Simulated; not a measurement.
## Geometry relaxation of Ni13Si7 (part 1 of 3)

The run: geometry relaxation of Ni13Si7 (slab, 20 atoms in the cell). Method and program: DFT PBEsol, scalar-relativistic, plane waves, PAW, no spin polarisation.

The structure derives from an entry of the Crystallography Open Database. It belongs to a series of runs on one base structure; here: (0 0 1) slab, atoms relaxed.

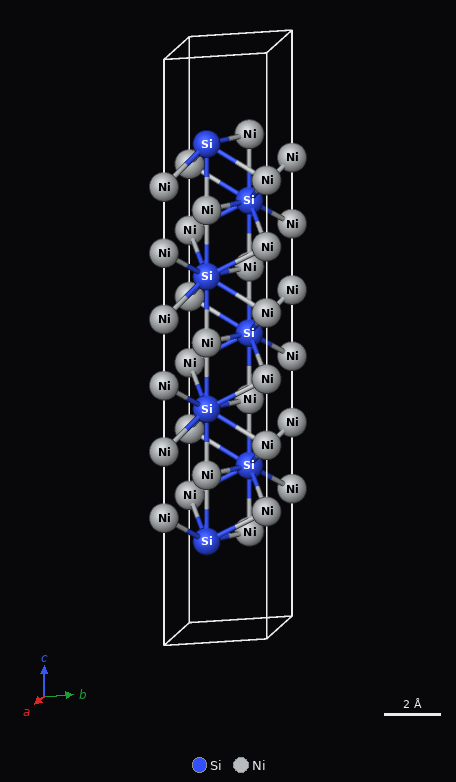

The starting structure (ball-and-stick view of the cell of the calculation, with the vacuum cut short, seen slightly off an axis). An atom can appear more than once, as a periodic image.

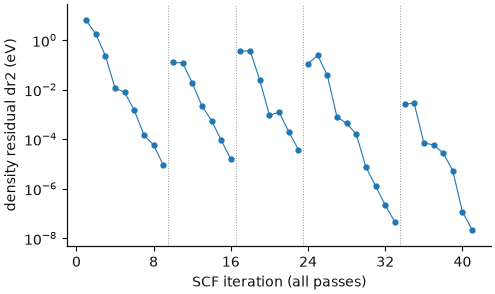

Convergence of the self-consistent field: density residual dr2 against the SCF iteration. The dotted lines part the SCF passes of the relaxation: geometry steps, rejected trials and re-solves on a re-selected basis. The 5 passes take 7 to 10 iterations each, 41 in all.

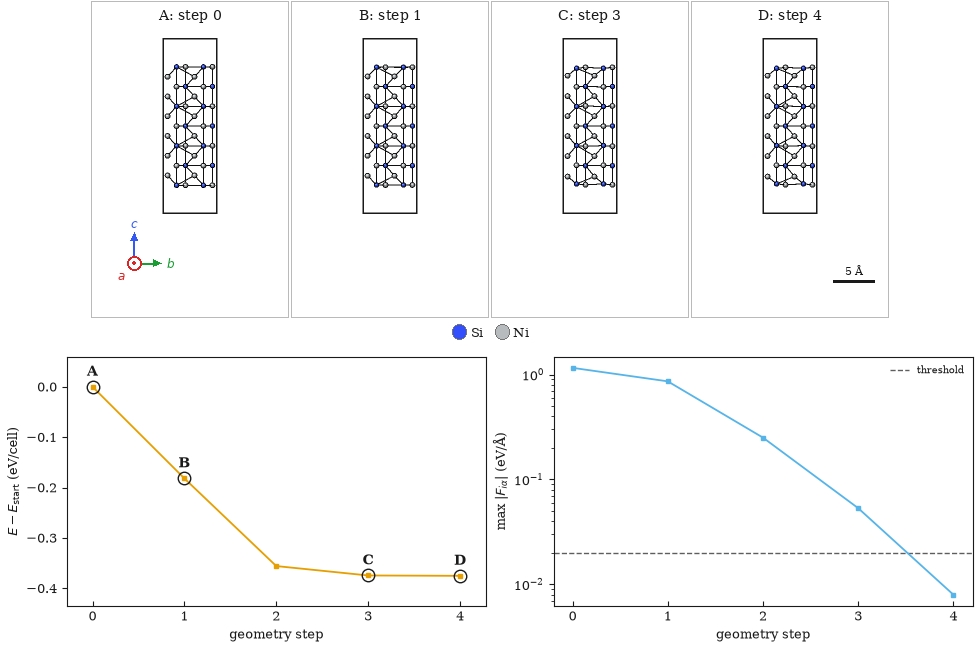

Frames of the relaxation (ball-and-stick view of the 1 × 2 repeat of the cell, with the vacuum cut short (origin shifted), along the a axis) above the curves, on which the letters mark them (the first geometry is step 0 here and step 1 in the log).

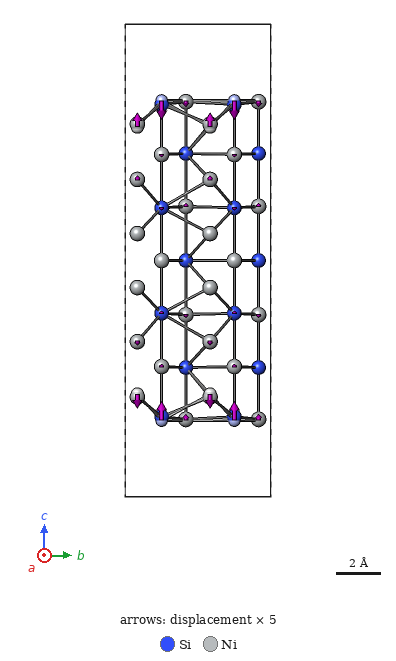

Start (faint) and end (solid) with the displacements as pink arrows, magnified 5 times (ball-and-stick view of the 1 × 2 repeat of the cell, with the vacuum cut short (origin shifted), along the a axis). Over 4 geometry steps the energy falls by 0.375 eV per cell of the calculation. The largest force component goes from 1.2 to 0.008 eV/Å. The largest moves, 0.18 Å, are those of Si1 and Si19. By element the largest moves are Si 0.18 Å, Ni 0.14 Å. The cell stays as it was. Among the contacts that change: Ni17–Si19 2.458 → 2.309 Å, Ni18–Si19 2.549 → 2.411 Å, Ni2–Si4 2.458 → 2.382 Å, Ni3–Si4 2.549 → 2.612 Å. Among the angles that change: Si16–Ni18–Si19 180.0° → 170.9°, Si19–Ni18–Si19 98.7° → 106.7°, Si16–Ni18–Si16 98.7° → 95.6°. (Atoms are counted from 1 in the order of the input.)

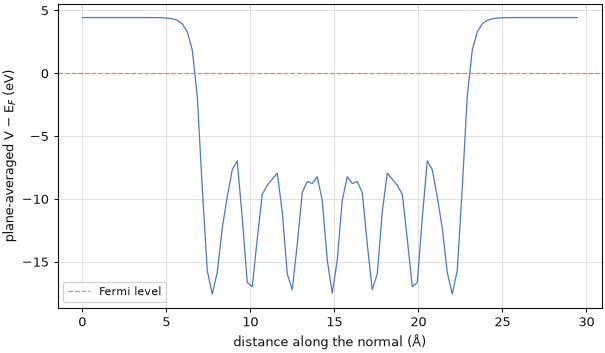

Plane average of the electrostatic potential energy of an electron across the cell, from the Fermi level. The vacuum level lies 4.44 eV above the Fermi level.

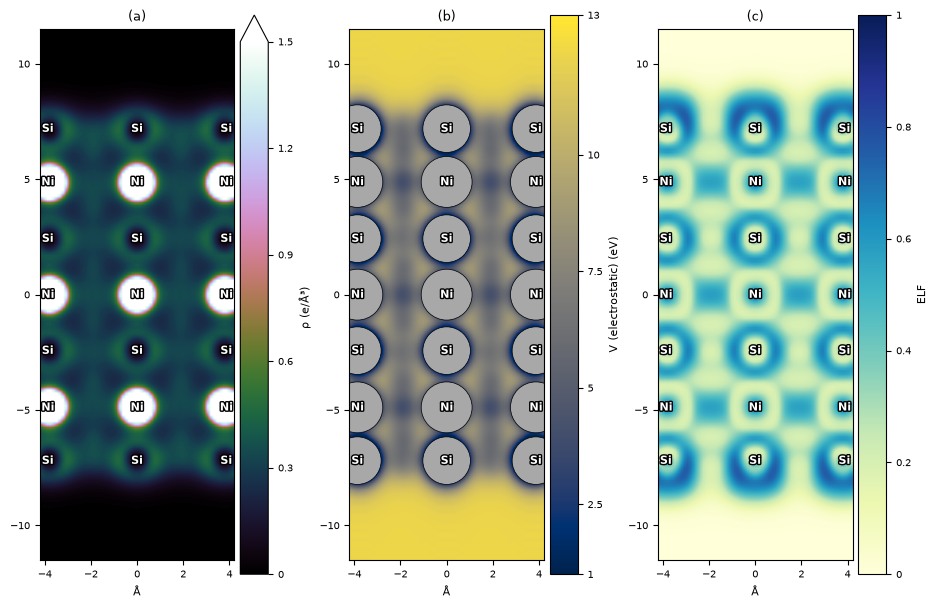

(a) valence pseudo-density; (b) electrostatic potential energy of an electron; (c) electron localisation function on the (010) plane of the calculation cell, a cut from vacuum to vacuum. Grey discs, where drawn, cover atomic cores. Atoms in the plane: Si and Ni. Si–Ni (2.31 Å): ρ at the midpoint is about 0.45 e/Å³; the ELF is about 0.45 at the midpoint. Si–Ni (2.43 Å): the density is about 0.38 e/Å³ at the midpoint; the ELF is about 0.40 at the midpoint. The density dies away to nearly zero in the vacuum. The strong features right at Ni lie inside the PAW spheres (semicore, d or f shells) and say nothing about bonding. The plotted fields are those of the smooth pseudo-waves, so they aren't physical inside the PAW spheres.

The input and output of the run follow.

Input file:
```yaml
crystal:
  lattice:
    - [3.8684636528, 0.0, 0.0]
    - [-1.9342318264, 3.350187797, 0.0]
    - [0.0, 0.0, 29.750955775]
  atoms:
    - { symbol: Si, position: [0.6666666667, 0.3333333333, 0.2520927414] }
    - { symbol: Ni, position: [0.3333333333, 0.6666666667, 0.2520927414] }
    - { symbol: Ni, position: [0.0, 0.0, 0.2934106178] }
    - { symbol: Si, position: [0.3333333333, 0.6666666667, 0.3347284943] }
    - { symbol: Ni, position: [0.6666666667, 0.3333333333, 0.3347284943] }
    - { symbol: Ni, position: [0.0, 0.0, 0.3760463707] }
    - { symbol: Si, position: [0.6666666667, 0.3333333333, 0.4173642471] }
    - { symbol: Ni, position: [0.3333333333, 0.6666666667, 0.4173642471] }
    - { symbol: Ni, position: [0.0, 0.0, 0.4586821236] }
    - { symbol: Si, position: [0.3333333333, 0.6666666667, 0.5] }
    - { symbol: Ni, position: [0.6666666667, 0.3333333333, 0.5] }
    - { symbol: Ni, position: [0.0, 0.0, 0.5413178764] }
    - { symbol: Si, position: [0.6666666667, 0.3333333333, 0.5826357529] }
    - { symbol: Ni, position: [0.3333333333, 0.6666666667, 0.5826357529] }
    - { symbol: Ni, position: [0.0, 0.0, 0.6239536293] }
    - { symbol: Si, position: [0.3333333333, 0.6666666667, 0.6652715057] }
    - { symbol: Ni, position: [0.6666666667, 0.3333333333, 0.6652715057] }
    - { symbol: Ni, position: [0.0, 0.0, 0.7065893822] }
    - { symbol: Si, position: [0.6666666667, 0.3333333333, 0.7479072586] }
    - { symbol: Ni, position: [0.3333333333, 0.6666666667, 0.7479072586] }
basis:
  ecutwfc: 420
kpoints:
  mp_grid: { grid: [9, 9, 1] }
hamiltonian:
  xc: pbesol
scf:
  occupations: { method: gaussian, width: 0.1 }
output:
  forces: true
  eigenvalues: true
  write_density: true
  write_potential: true
  elf: true
  volumetric_format: npy
relax:
  adjacent_minimum: "off"
  f_tol: 0.02
  max_steps: 60
efield:
  axis: 3
  dipole_correction: true
  ramp_width: 0.04
```

Command:
```bash
dft run input.yaml --threads 4 --pin off --max-ram 10240MiB --backend cpu --events-out ev --progress --plain --runs-dir out
```

Log:
```
Engine: dft, x86_64-unknown-linux-gnu
Pseudopotentials: kind: paw
Pseudopotential: Si, paw, valence charge 4, recommended cutoff 420 eV (normal), Si.paw
Pseudopotential: Ni, paw, valence charge 18, recommended cutoff 420 eV (normal), Ni.paw
Functional definition: PBEsol
  exchange = pbesol_x
  correlation = pbesol_c
Crystal: 20 atoms, lattice volume = 385.575 Å³
Basis set: ecut = 420 eV, 7623 PW (Γ), exchange–correlation on 54×54×400 points (8 copies of the dense FFT grid, shifted against one another)
Bands: 158, of which v1, the nominal top of the filled ones, is band 131 counted from 1 (130 counted from 0)
Symmetry: 6 space group operations
k-points: 12 of 81 (time reversal used)
Non-local potential: Si, projectors of the file, l = 0: 2, l = 1: 2, l = 2: 2
Non-local potential: Ni, projectors of the file, l = 0: 3, l = 1: 2, l = 2: 3, l = 3: 1
PAW form: soft (Blöchl's): semilocal exchange-correlation on the pseudo side does not see the compensation charge
PAW frozen core: Si, regenerated for the run's functional, and the local potential with it (the file was generated under x = pbe(κ = 0.804, μ = 0.2195149727645171), c = pbe(β = 0.06672455060314922))
PAW frozen core: Ni, regenerated for the run's functional, and the local potential with it (the file was generated under x = pbe(κ = 0.804, μ = 0.2195149727645171), c = pbe(β = 0.06672455060314922))
PAW one-centre angular grid: Si, 110 points (default); XC on 64 Gauss nodes
PAW one-centre angular grid: Ni, 590 points (default); XC on 64 Gauss nodes
Initial density: superposition of atomic densities (neutral atoms: chi_scale 0, normalization atom), corrected by the library's trained network
Initial wavefunctions: pseudopotential atomic-orbital guess
Functional: x = pbesol(κ = 0.804, μ = 0.12345679012345678), c = pbesol(β = 0.046)
SCF iter   1: F=—  HF=-79823.681146 eV  |F-HF|=—  |Δ(HF+E_count)|=         —  Δρ=2.03e-2  dr2=6.28e0  ethr=1.77e-3  p=0.000 e·Å  D=1.89e-13 V/Å  ΔV_dip=-0.00 eV  dr2_dipole=6.03e-6  V_vac-E_F(+/−)=4.89/4.89 eV  ⟨swp⟩=8.1  Hψ=8674  notcnv=0  defer=77
efield: sawtooth ramp at fractional position 0.9800 (placed from the atoms, in the widest stretch of the axis that holds none; the zero of the levels goes with the place), width 0.0400; the density the first Hamiltonian is built on has a dipole p = 0.000 e·Å; the dipole correction subtracts the counter field D = 1.89e-13 V/Å, which shifts the + side's vacuum level by -0.00 eV against the − side's; the planar-averaged density in the ramp window peaks in size at 5.9e-5 e/Å³
preconditioner: auto → LDOS  [metal: Δε(μ)=0.014 eV  Ē_g=7.023 eV  σ=0.100 eV  W_gap=0.08  n_scr=126 (ndim 8)  ℏωp=23.8 eV  f_vac=0.406  D(μ)=12.10/eV (n_scr^D=100)  β→1.0]
SCF iter   2: F=—  HF=-79823.801144 eV  |F-HF|=—  |Δ(HF+E_count)|=   1.20e-1  Δρ=2.86e-2  dr2=1.81e0  ethr=1.77e-3  p=0.000 e·Å  D=9.33e-6 V/Å  ΔV_dip=-0.00 eV  dr2_dipole=1.33e-5  V_vac-E_F(+/−)=4.77/4.77 eV  ⟨swp⟩=2.2  Hψ=2964  notcnv=0  defer=226
SCF iter   3: F=—  HF=-79823.530713 eV  |F-HF|=—  |Δ(HF+E_count)|=   2.70e-1  Δρ=9.48e-3  dr2=2.33e-1  ethr=6.92e-4  p=0.000 e·Å  D=6.88e-6 V/Å  ΔV_dip=-0.00 eV  dr2_dipole=6.18e-6  V_vac-E_F(+/−)=4.77/4.77 eV  ⟨swp⟩=2.0  Hψ=2524  notcnv=0  defer=226
SCF iter   4: F=—  HF=-79823.503943 eV  |F-HF|=—  |Δ(HF+E_count)|=   2.68e-2  Δρ=1.96e-3  dr2=1.16e-2  ethr=8.90e-5  p=0.000 e·Å  D=5.49e-6 V/Å  ΔV_dip=-0.00 eV  dr2_dipole=5.30e-7  V_vac-E_F(+/−)=4.73/4.73 eV  ⟨swp⟩=2.9  Hψ=3609  notcnv=0  defer=226
SCF iter   5: F=—  HF=-79823.504050 eV  |F-HF|=—  |Δ(HF+E_count)|=   1.07e-4  Δρ=1.51e-3  dr2=7.74e-3  ethr=4.42e-6  p=0.000 e·Å  D=4.47e-6 V/Å  ΔV_dip=-0.00 eV  dr2_dipole=2.54e-7  V_vac-E_F(+/−)=4.72/4.72 eV  ⟨swp⟩=2.3  Hψ=3040  notcnv=0  defer=226
SCF iter   6: F=—  HF=-79823.503898 eV  |F-HF|=—  |Δ(HF+E_count)|=   1.52e-4  Δρ=6.27e-4  dr2=1.44e-3  ethr=2.95e-6  p=0.000 e·Å  D=3.26e-6 V/Å  ΔV_dip=-0.00 eV  dr2_dipole=8.72e-9  V_vac-E_F(+/−)=4.71/4.71 eV  ⟨swp⟩=1.9  Hψ=2156  notcnv=0  defer=226
SCF iter   7: F=—  HF=-79823.504012 eV  |F-HF|=—  |Δ(HF+E_count)|=   1.14e-4  Δρ=1.69e-4  dr2=1.48e-4  ethr=5.51e-7  p=0.000 e·Å  D=1.56e-6 V/Å  ΔV_dip=-0.00 eV  dr2_dipole=1.38e-8  V_vac-E_F(+/−)=4.71/4.71 eV  ⟨swp⟩=2.0  Hψ=2405  notcnv=0  defer=226
SCF iter   8: F=—  HF=-79823.504061 eV  |F-HF|=—  |Δ(HF+E_count)|=   4.92e-5  Δρ=1.28e-4  dr2=5.75e-5  ethr=5.65e-8  p=0.000 e·Å  D=8.19e-7 V/Å  ΔV_dip=-0.00 eV  dr2_dipole=8.93e-10  V_vac-E_F(+/−)=4.71/4.71 eV  ⟨swp⟩=2.1  Hψ=2574  notcnv=0  defer=226
SCF iter   9: F=-79823.504064 eV  HF=-79823.504064 eV  |F-HF|=4.78e-7  |Δ(HF+E_count)|=   3.55e-6  Δρ=4.81e-5  dr2=9.08e-6  ethr=3.82e-9  p=0.000 e·Å  D=3.44e-7 V/Å  ΔV_dip=-0.00 eV  dr2_dipole=5.15e-11  V_vac-E_F(+/−)=4.71/4.71 eV  ⟨swp⟩=23.2  Hψ=21801  notcnv=0
SCF 1 converged in 9 iterations: F = -79823.504064 eV  dr2 = 9.08e-6
  greatest PAW one-centre occupation: 1.001 electrons in one spin orbital (limit 2), on the Ni atom at site 1 (counted from 0), in its partial waves of l = 1
relax step   1: F+E_penalty+E_count = -79823.50406401 eV  Δ(F+E_penalty+E_count) = +0.000e0 eV  max|allowed force component| = 1.160e0 eV/Å  Δτ_max = 0.0000 Å  (9 SCF iters, dr2 threshold 1.00e-5 eV, accepted)
Initial density: handed on by an earlier stage of this run
Initial wavefunctions: those handed on with the density
iter 1 solved again at ethr=5.38e-5 eV; its pass at ethr=3.10e-3 eV (dr2=1.41e-1 eV) is discarded
SCF iter   1: F=—  HF=-79823.703013 eV  |F-HF|=—  |Δ(HF+E_count)|=         —  Δρ=4.38e-3  dr2=1.26e-1  ethr=5.38e-5  p=0.000 e·Å  D=3.44e-7 V/Å  ΔV_dip=-0.00 eV  dr2_dipole=2.11e-10  V_vac-E_F(+/−)=4.69/4.69 eV  ⟨swp⟩=2.0  Hψ=5958  notcnv=0  defer=225
efield: sawtooth ramp at fractional position 0.9800 (handed on by an earlier solve), width 0.0400; the density the first Hamiltonian is built on has a dipole p = 0.000 e·Å; the dipole correction subtracts the counter field D = 3.44e-7 V/Å, which shifts the + side's vacuum level by -0.00 eV against the − side's; the planar-averaged density in the ramp window peaks in size at 1.6e-5 e/Å³
preconditioner: auto → LDOS  [metal: Δε(μ)=0.010 eV  Ē_g=7.059 eV  σ=0.100 eV  W_gap=0.06  n_scr=126 (ndim 8)  ℏωp=23.8 eV  f_vac=0.410  D(μ)=13.56/eV (n_scr^D=112)  β→1.0]
SCF iter   2: F=—  HF=-79823.711383 eV  |F-HF|=—  |Δ(HF+E_count)|=   8.37e-3  Δρ=4.61e-3  dr2=1.20e-1  ethr=4.79e-5  p=0.000 e·Å  D=7.94e-8 V/Å  ΔV_dip=-0.00 eV  dr2_dipole=1.91e-9  V_vac-E_F(+/−)=4.62/4.62 eV  ⟨swp⟩=2.3  Hψ=2925  notcnv=0  defer=225
SCF iter   3: F=—  HF=-79823.686963 eV  |F-HF|=—  |Δ(HF+E_count)|=   2.44e-2  Δρ=1.56e-3  dr2=1.89e-2  ethr=4.58e-5  p=-0.000 e·Å  D=-2.56e-7 V/Å  ΔV_dip=0.00 eV  dr2_dipole=4.10e-11  V_vac-E_F(+/−)=4.64/4.64 eV  ⟨swp⟩=2.0  Hψ=2686  notcnv=0  defer=225
SCF iter   4: F=—  HF=-79823.685983 eV  |F-HF|=—  |Δ(HF+E_count)|=   9.80e-4  Δρ=7.26e-4  dr2=2.21e-3  ethr=7.22e-6  p=-0.000 e·Å  D=-5.02e-7 V/Å  ΔV_dip=0.00 eV  dr2_dipole=1.02e-11  V_vac-E_F(+/−)=4.64/4.64 eV  ⟨swp⟩=2.0  Hψ=2840  notcnv=0  defer=227
SCF iter   5: F=—  HF=-79823.685982 eV  |F-HF|=—  |Δ(HF+E_count)|=   4.85e-7  Δρ=4.04e-4  dr2=5.65e-4  ethr=8.44e-7  p=-0.000 e·Å  D=-4.29e-7 V/Å  ΔV_dip=0.00 eV  dr2_dipole=6.88e-14  V_vac-E_F(+/−)=4.63/4.63 eV  ⟨swp⟩=2.0  Hψ=2096  notcnv=0  defer=227
SCF iter   6: F=—  HF=-79823.685982 eV  |F-HF|=—  |Δ(HF+E_count)|=   2.49e-7  Δρ=1.57e-4  dr2=9.08e-5  ethr=2.16e-7  p=-0.000 e·Å  D=-3.52e-7 V/Å  ΔV_dip=0.00 eV  dr2_dipole=1.70e-12  V_vac-E_F(+/−)=4.63/4.63 eV  ⟨swp⟩=2.0  Hψ=2271  notcnv=0  defer=227
SCF iter   7: F=-79823.685978 eV  HF=-79823.685992 eV  |F-HF|=1.32e-5  |Δ(HF+E_count)|=   9.18e-6  Δρ=6.66e-5  dr2=1.55e-5  ethr=3.21e-8  p=-0.000 e·Å  D=-1.94e-7 V/Å  ΔV_dip=0.00 eV  dr2_dipole=8.63e-13  V_vac-E_F(+/−)=4.63/4.63 eV  ⟨swp⟩=22.1  Hψ=23040  notcnv=0
SCF 2 converged in 7 iterations: F = -79823.685978 eV  dr2 = 1.55e-5
relax step   2: F+E_penalty+E_count = -79823.68597846 eV  Δ(F+E_penalty+E_count) = -1.819e-1 eV  max|allowed force component| = 8.624e-1 eV/Å  Δτ_max = 0.0486 Å  (7 SCF iters, dr2 threshold 8.41e-5 eV, accepted)
iter 1 solved again at ethr=1.33e-4 eV; its pass at ethr=3.10e-3 eV (dr2=3.49e-1 eV) is discarded
```

Run time: the PBEsol relaxation behind this (20 atoms in its input) took 88 s of wall time on 4 threads of Intel Xeon 6975P-C (Granite Rapids), with a peak memory of 1.7 GiB. The host was shared with other jobs. The program was a development build.
